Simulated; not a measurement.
## Band-structure calculation of NaYSe₂

- system: NaYSe₂ (R-3m, 4 atoms in the cell)
- method: DFT, PBE, PAW with the program's default frozen-core files, scalar-relativistic, no spin polarisation

The structure derives from a Materials Project entry. It belongs to a series of runs on one base structure; here: PAW files in place of LAPW. Figures and captions count atoms from 1; the log counts them from 0 in places.

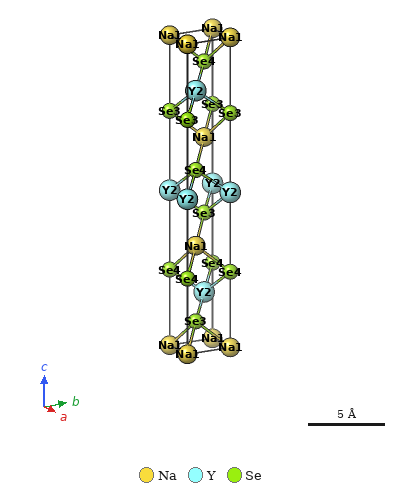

*The structure as given in the input (ball-and-stick view of the cell 3 times as large as that of the calculation, set on its symmetry axes, seen slightly off an axis; atoms are numbered from 1 in the order of the input).*

## Key numbers

- outcome: converged
- space group (tolerance 0.01 Å): R-3m (166)
- electrons treated: 52
- free energy: −16280.1462 eV
- Fermi energy: 7.683 eV
- gap on the k-point mesh: 1.87 eV
- pressure: 0.76 GPa
- field gradient V_zz (10²¹ V/m²): Na −0.12, Y 0.65, Se 0.0238, Se 0.0238
- largest force (length of the vector): 0.020 eV/Å
- hardware: 1 thread of an x86-64 CPU, shared host
- wall time: 54 s
- peak memory: 0.61 GiB

## Remarks

Warnings of the run: the field gradients leave out spin–orbit coupling.

## Input file
```yaml
crystal:
  lattice:
    - [2.0618573893, 1.1904139188, 6.92215922]
    - [-2.0618573893, 1.1904139188, 6.92215922]
    - [0.0, -2.3808278375, 6.92215922]
  atoms:
    - { symbol: Na, position: [0.0, 0.0, 0.0] }
    - { symbol: "Y", position: [0.5, 0.5, 0.5] }
    - { symbol: Se, position: [0.75596038, 0.75596038, 0.75596038] }
    - { symbol: Se, position: [0.24403962, 0.24403962, 0.24403962] }
kpoints:
  mp_grid: { grid: [9, 9, 9] }
  band_path:
    path:
      - [0.0, 0.0, 0.0]
      - [0.5, 0.5, 0.5]
      - [0.8136172083, 0.1863827917, 0.5]
      - [0.5, -0.1863827917, 0.1863827917]
      - [0.5, 0.0, 0.0]
      - [0.0, 0.0, 0.0]
      - [0.3431913959, -0.3431913959, 0.0]
      - [0.6568086041, 0.0, 0.3431913959]
      - [0.5, 0.0, 0.5]
    npoints: 8
scf:
  occupations: { method: fermi_dirac, width: 0.01 }
hamiltonian:
  xc: pbe
  pseudopotentials: { kind: paw }
output:
  forces: true
  stress: true
  eigenvalues: true
  efg: { contact_densities: true }
  populations: true
  bader: true
  dos: { projected: true, de: 0.2, e_range: [-14, 8] }
  write_density: true
  write_potential: true
  elf: true
  volumetric_format: npy
```

Launched with:
```bash
dft run input.yaml --threads 1 --pin off --max-ram 3072MiB --backend cpu --events-out ev --progress --plain --runs-dir out
```

## Output
```
basis.fft_grid_basis auto: the FFT boxes are laid along the combinations [[1, -1, 0], [0, 1, 0], [0, -1, 1]] of the cell's own vectors, 4.124, 7.320 and 4.124 Å long. The dense box has 30×50×30 points. Along the cell's own vectors, as sized, it would have 50×50×50, 2.78 times as many. Of the 12 symmetry operations that the crystal satisfies within crystal.symmetry.tolerance (time reversal apart; of a slab, those that keep its plane) the dense box along the cell's own vectors carries 12, and the one as laid loses 8 of those. basis.fft_grid_basis: typed keeps the cell's own vectors: state it where this run's energies or levels are differenced outside the engine with another run's, or held beside a run that keeps those vectors. Those combinations have planes normal to reciprocal vector 3, as the cell's own vectors have. Each planar average written beside output.write_density, output.write_potential has a row for each plane of the box: 30. The volumetric files lie along those combinations, not along the cell's own vectors: a cube or XSF file states them, and fields.json those of NumPy files.
Y: output.efg is read without spin–orbit coupling, which moves field gradients at and beside such atoms by some per cent and up to a factor of two; PAW files take it under magnetization.noncollinear and magnetization.spin_orbit
Engine: dft, x86_64-unknown-linux-gnu
Pseudopotentials: kind: paw
Pseudopotential: Na, paw, valence charge 9, recommended cutoff 420 eV (normal), Na.paw
Pseudopotential: Y, paw, valence charge 11, recommended cutoff 420 eV (normal), Y.paw
Pseudopotential: Se, paw, valence charge 16, recommended cutoff 420 eV (normal), Se.paw
Functional definition: PBE
  parameter kappa = 0.804
  parameter beta = 0.06672455060314922
  exchange = pbe_x(kappa = kappa, mu = beta*pi^2/3)
  correlation = pbe_c(beta = beta)
Crystal: 4 atoms, lattice volume = 101.941 Å³
Basis set: ecut = 420 eV, 1967 PW (Γ), FFT grids on a1−a2, a2, −a2+a3, exchange–correlation on 60×100×60 points (8 copies of the dense FFT grid, shifted against one another)
Bands: 32, of which v1, the nominal top of the filled ones, is band 26 counted from 1 (25 counted from 0)
Symmetry: 12 space group operations
Space group: R-3m (ITA 166), of the structure as read, at distance tolerance 4.7e-5 Å
k-points: 85 of 729
Non-local potential: Na, projectors of the file, l = 0: 3, l = 1: 2, l = 2: 1
Non-local potential: Y, projectors of the file, l = 0: 3, l = 1: 2, l = 2: 2, l = 3: 1
Non-local potential: Se, projectors of the file, l = 0: 2, l = 1: 2, l = 2: 3, l = 3: 1
PAW form: soft (Blöchl's): semilocal exchange-correlation on the pseudo side does not see the compensation charge
PAW one-centre angular grid: Na, 110 points (default); XC on 64 Gauss nodes
PAW one-centre angular grid: Y, 590 points (default); XC on 64 Gauss nodes
PAW one-centre angular grid: Se, 590 points (default); XC on 64 Gauss nodes
Initial density: superposition of atomic densities (neutral atoms: chi_scale 0, normalization atom), corrected by the library's trained network
Initial wavefunctions: pseudopotential atomic-orbital guess
Functional: x = pbe(κ = 0.804, μ = 0.2195149727645171), c = pbe(β = 0.06672455060314922)
SCF iter   1: F=—  HF=-16280.146128 eV  |F-HF|=—  |Δ(HF+E_count)|=         —  Δρ=6.53e-4  dr2=4.78e-4  ethr=1.77e-3  ⟨swp⟩=6.1  Hψ=10769  notcnv=0
preconditioner: auto → Resta (q_TF=auto, 2.439 Å⁻¹)  ε∞=4.0  [insulator: Δε(μ)=1.857 eV  Ē_g=8.542 eV  σ=0.010 eV  W_gap=1.00  n_scr=28 (ndim 8)  ℏωp=14.7 eV  f_vac=0.035  D(μ)=0.00/eV (n_scr^D=0)  ε∞_Penn≈4.0]
SCF iter   2: F=—  HF=-16280.146171 eV  |F-HF|=—  |Δ(HF+E_count)|=   4.29e-5  Δρ=3.37e-4  dr2=1.28e-4  ethr=9.19e-7  ⟨swp⟩=2.3  Hψ=5998  notcnv=0  defer=100
SCF iter   3: F=—  HF=-16280.146236 eV  |F-HF|=—  |Δ(HF+E_count)|=   6.48e-5  Δρ=1.25e-4  dr2=1.71e-5  ethr=2.46e-7  ⟨swp⟩=2.0  Hψ=5056  notcnv=0  defer=100
SCF iter   4: F=—  HF=-16280.146225 eV  |F-HF|=—  |Δ(HF+E_count)|=   1.09e-5  Δρ=5.94e-5  dr2=3.60e-6  ethr=3.28e-8  ⟨swp⟩=2.0  Hψ=4714  notcnv=0  defer=100
SCF iter   5: F=—  HF=-16280.146228 eV  |F-HF|=—  |Δ(HF+E_count)|=   3.24e-6  Δρ=1.21e-5  dr2=2.53e-7  ethr=6.92e-9  ⟨swp⟩=2.0  Hψ=4714  notcnv=0  defer=100
SCF iter   6: F=-16280.146228 eV  HF=-16280.146228 eV  |F-HF|=1.64e-8  |Δ(HF+E_count)|=   1.36e-7  Δρ=3.62e-6  dr2=1.88e-8  ethr=1.92e-10  ⟨swp⟩=11.0  Hψ=16315  notcnv=0
SCF 1 converged in 6 iterations: F = -16280.146228 eV  dr2 = 1.88e-8
  greatest PAW one-centre occupation: 1.000 electrons in one spin orbital (limit 2), on the Se atom at site 3 (counted from 0), in its partial waves of l = 2
```

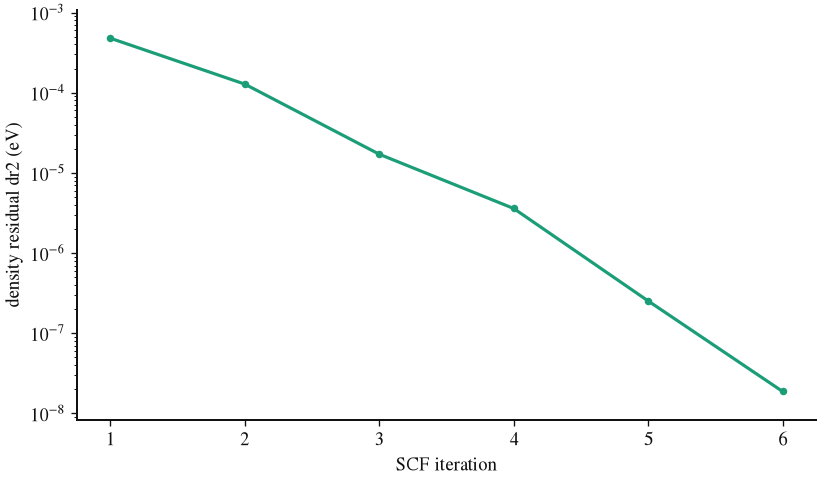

*Convergence of the self-consistent field: density residual dr2 against the SCF iteration.*

The residual falls at every step.

```
NSCF: frozen V_eff on 65 k-points
SCF converged after 6 iterations
Free energy (F): -16280.146228 eV
Harris-Foulkes:  -16280.146228 eV  (|F-HF|=1.64e-8)
Internal energy: -16280.146228 eV  (E = F + TS)
E sigma→0 (E₀):  -16280.146228 eV
Fermi energy:    7.683065 eV
--- Per-component energies (eV) ---
  E_band       = -1089.215591
  E_kinetic    = 665.571280
  E_local      = -6910.157327  (includes V_loc(G=0)·N_el)
  E_nonlocal   = -1028.746810
  E_hartree    = 3143.122235
  E_xc         = -423.710842
  E_vxc        = -449.428456  (∫ρ·V_xc dr)
  E_paw        = -6909.807556  (= ΣΔE_a)
  E_vpaw       = 347.299965  (= ΣTr[D̂ρ^β])
  E_aug_tail   = -0.001208  (compensation charges beyond the density's cutoff)
  E_ewald      = -4816.415998
  E_smearing   = -0.000000  (= −TS)
  E_closure    = 0.000000  (closes the sum)
  Σ components = -16280.146228   (vs F -16280.146228, Δ=0.00e0)
--- Forces (eV/Å), atoms counted from 1 ---
  atom   1  Na     0.00000000     0.00000000     0.00000000
  atom   2  Y     -0.00000000     0.00000000     0.00000000
  atom   3  Se    -0.00000000     0.00000000     0.02025588
  atom   4  Se     0.00000000    -0.00000000    -0.02025588
  max |Σ_I F_I| component: 3.47e-18 eV/Å
--- Stress (GPa, compression-positive) ---
        0.729732       0.000000      -0.000000
        0.000000       0.729732       0.000000
       -0.000000       0.000000       0.807456
  P = ⅓ Tr σ = 0.7556 GPa (7.556 kbar)
--- PAW observables at the nuclei: V_zz in 10²¹ V/m², potentials from the cell's mean, atoms counted from 1 ---
  atom   1  Na V_zz =    -0.120377   η = 0.0000   by run symmetry: allowed
            electrostatic potential = -979.391633 V   contact ρ = 5904.457469 e/Å³
  atom   2  Y  V_zz =    +0.653842   η = 0.0000   by run symmetry: allowed
            electrostatic potential = -5711.607702 V   contact ρ = 443891.750118 e/Å³
  atom   3  Se V_zz =    +0.023777   η = 0.0000   by run symmetry: allowed
            electrostatic potential = -4709.866661 V   contact ρ = 262871.080616 e/Å³
  atom   4  Se V_zz =    +0.023777   η = 0.0000   by run symmetry: allowed
            electrostatic potential = -4709.866661 V   contact ρ = 262871.080616 e/Å³
--- Band table (eV; the first three rows and the last of 85) ---
  k-point 0: bands = ["-44.1761", "-39.2274", "-39.2274", "-39.2274", "-39.2274", "-39.2222", "-39.2221", "-39.2217", "-39.2217", "-39.2216", "-39.2216", "-35.2298", "-16.0965", "-16.0928", "-16.0928", "-15.2733", "-15.1609", "-15.1609", "-5.2085", "-4.4500", "3.3104", "5.1979", "5.1979", "6.5917", "6.7540", "6.7540", "9.7193", "9.7193", "9.9974", "10.0765", "11.4962", "11.9388"]
  k-point 1: bands = ["-44.1761", "-39.2275", "-39.2274", "-39.2274", "-39.2274", "-39.2222", "-39.2221", "-39.2217", "-39.2217", "-39.2216", "-39.2216", "-35.2288", "-16.0960", "-16.0942", "-16.0931", "-15.2685", "-15.1797", "-15.1647", "-5.1324", "-4.4591", "3.4482", "4.9898", "5.2224", "6.1388", "6.5865", "6.6166", "9.6421", "9.9647", "10.0819", "10.6814", "11.2761", "11.8956"]
  k-point 2: bands = ["-44.1760", "-39.2276", "-39.2274", "-39.2274", "-39.2274", "-39.2221", "-39.2221", "-39.2217", "-39.2217", "-39.2216", "-39.2216", "-35.2263", "-16.0978", "-16.0949", "-16.0939", "-15.2569", "-15.2260", "-15.1742", "-4.9379", "-4.4763", "3.8022", "4.6614", "5.0869", "5.2631", "6.2732", "6.3995", "9.4023", "10.3578", "10.4664", "11.1623", "11.9112", "12.1902"]
  k-point 84: bands = ["-44.1761", "-39.2275", "-39.2274", "-39.2274", "-39.2274", "-39.2221", "-39.2221", "-39.2217", "-39.2217", "-39.2216", "-39.2216", "-35.2288", "-16.0954", "-16.0942", "-16.0931", "-15.2695", "-15.1796", "-15.1647", "-5.0018", "-4.6180", "4.2192", "4.5793", "5.2864", "5.7437", "6.1275", "6.4687", "9.5818", "9.9784", "10.2064", "11.0523", "12.0307", "12.4206"]
--- Löwdin populations: 4 sites ---
  site symbol       q [e]
     0     Na      8.3323
     1      Y     10.2857
     2     Se     16.6425
     3     Se     16.6425
  spilling = 0.001866 (of n_electrons = 52.000000)
--- Bader charges: 4 sites ---
  site symbol  charge [e]  shift [e]
     0     Na      0.8437     0.0001
     1      Y      1.8809     0.0000
     2     Se     -1.3623     0.0000
     3     Se     -1.3623     0.0000
  estimated error of the sums over rays = 3.5e-4 e
```

## File populations.tsv
```
# site	symbol	l	j	q
# orbitals = lowdin
# n_electrons = 52.000000
# spilling = 0.001866
0	Na	0_2S	-	1.994249
0	Na	0_3S	-	0.339277
0	Na	1_2P	-	5.998755
1	Y	0_4S	-	1.979889
1	Y	0_5S	-	0.474795
1	Y	1_4P	-	5.993973
1	Y	2_4D	-	1.837074
2	Se	0_4S	-	1.756302
2	Se	1_4P	-	4.886646
2	Se	2_3D	-	9.999537
3	Se	0_4S	-	1.756302
3	Se	1_4P	-	4.886646
3	Se	2_3D	-	9.999537
```

## File rho_z.tsv
```
# z_ang	rho[e/angstrom^3]
# format = dft-planar-average/11
# lattice	2.061857389	1.190413919	6.922159220
# lattice	-2.061857389	1.190413919	6.922159220
# lattice	0.000000000	-2.380827837	6.922159220
# sites	4
# site	11	0.000000000	0.000000000	0.000000000
# site	39	0.000000000	0.000000000	10.383238830
# site	34	0.000000000	0.000000000	15.698634343
# site	34	0.000000000	0.000000000	5.067843317
0.000000	5.465494e-1
0.244005	5.215924e-1
0.488010	4.622887e-1
0.732015	4.097102e-1
0.976020	4.139547e-1
1.220025	5.023538e-1
1.464030	6.414352e-1
1.708036	7.423645e-1
1.952041	7.350597e-1
2.196046	6.343240e-1
2.440051	5.145510e-1
2.684056	4.331452e-1
2.928061	3.972689e-1
3.172066	3.878154e-1
3.416071	3.879044e-1
3.660076	3.888638e-1
3.904081	3.879044e-1
4.148086	3.878154e-1
4.392091	3.972689e-1
4.636096	4.331452e-1
4.880102	5.145510e-1
5.124107	6.343240e-1
5.368112	7.350597e-1
5.612117	7.423645e-1
5.856122	6.414352e-1
6.100127	5.023538e-1
6.344132	4.139547e-1
6.588137	4.097102e-1
6.832142	4.622887e-1
7.076147	5.215924e-1
```

## File v_z.tsv
```
# z_ang	v_es[eV]	v_tot[eV]
# format = dft-planar-average/11
# xc	pbe
# density_cutoff_ev	1680
# datasets	Na=:simpson_from_first_knot:soft	Y=:simpson_from_first_knot:soft	Se=:simpson_from_first_knot:soft
# lattice	2.061857389	1.190413919	6.922159220
# lattice	-2.061857389	1.190413919	6.922159220
# lattice	0.000000000	-2.380827837	6.922159220
# sites	4
# site	11	0.000000000	0.000000000	0.000000000
# site	39	0.000000000	0.000000000	10.383238830
# site	34	0.000000000	0.000000000	15.698634343
# site	34	0.000000000	0.000000000	5.067843317
0.000000	5.179202e0	-3.728787e0
0.244005	5.227293e0	-3.657306e0
0.488010	5.390897e0	-3.440380e0
0.732015	5.678970e0	-3.076080e0
0.976020	5.989220e0	-2.670062e0
1.220025	6.172473e0	-2.403108e0
1.464030	6.144895e0	-2.391493e0
1.708036	5.881222e0	-2.692981e0
1.952041	5.404767e0	-3.275988e0
2.196046	4.784908e0	-4.039879e0
2.440051	4.121623e0	-4.899806e0
2.684056	3.518054e0	-5.730080e0
2.928061	3.064526e0	-6.378706e0
3.172066	2.828733e0	-6.769102e0
3.416071	2.793319e0	-6.908828e0
3.660076	2.813497e0	-6.923136e0
3.904081	2.793319e0	-6.908828e0
4.148086	2.828733e0	-6.769102e0
4.392091	3.064526e0	-6.378706e0
4.636096	3.518054e0	-5.730080e0
4.880102	4.121623e0	-4.899806e0
5.124107	4.784908e0	-4.039879e0
5.368112	5.404767e0	-3.275988e0
5.612117	5.881222e0	-2.692981e0
5.856122	6.144895e0	-2.391493e0
6.100127	6.172473e0	-2.403108e0
6.344132	5.989220e0	-2.670062e0
6.588137	5.678970e0	-3.076080e0
6.832142	5.390897e0	-3.440380e0
7.076147	5.227293e0	-3.657306e0
```

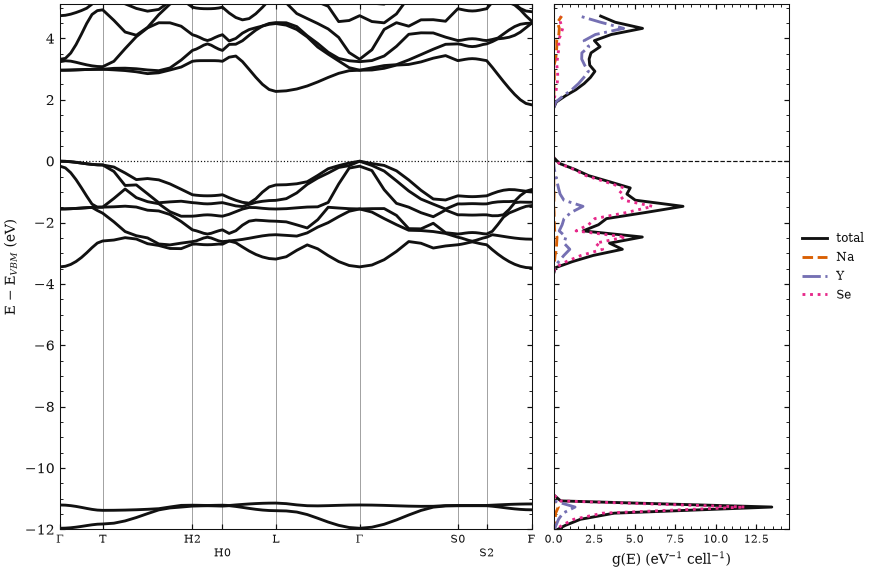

*Band structure along Γ–T–H2–H0–L–Γ–S0–S2–F and density of states (projected on Löwdin-orthogonalised atomic shells), with energies from the valence-band top.*

There is a gap of 1.84 eV on this path, indirect, from Γ to F.

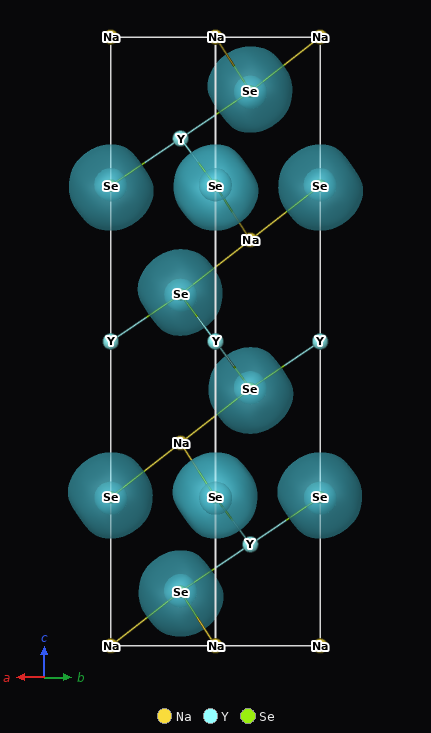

*Isosurface of the ELF at 0.65 (cyan), seen along [110]. Core shells and regions of very low density are left out. Sticks mark near contacts. The outline is the cell set on symmetry axes.*

Profiles from the grid: Y–Se (2.87 Å): the ELF is about 0.35 at the midpoint. The fields are those of the smooth PAW valence density.

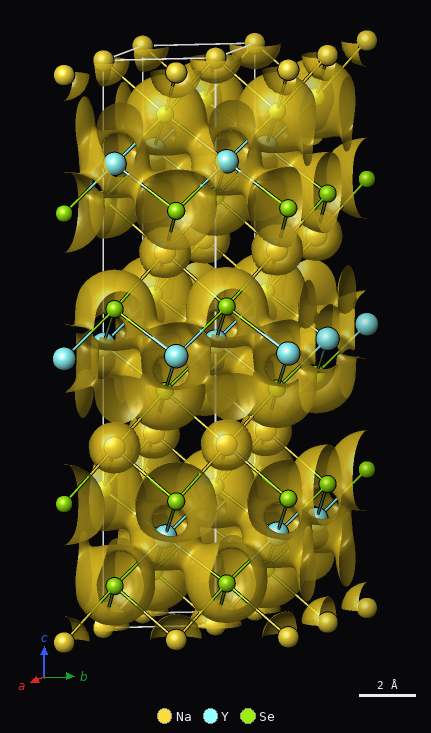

*Isosurface of the valence pseudo-density at 0.15 e/Å³ (yellow), seen slightly off an axis. Sticks mark near contacts. The outline is the cell set on symmetry axes.*

At this value the density is joined into sheets; it holds about 90 % of the electrons treated as valence (semicore included). It is pinched off along the Na–Se (3.02 Å) contacts. On the grid the lowest density along these lines, outside the cores, is 0.26 e/Å³ (Y–Se, 2.87 Å) and 0.07 e/Å³ (Na–Se, 3.02 Å).
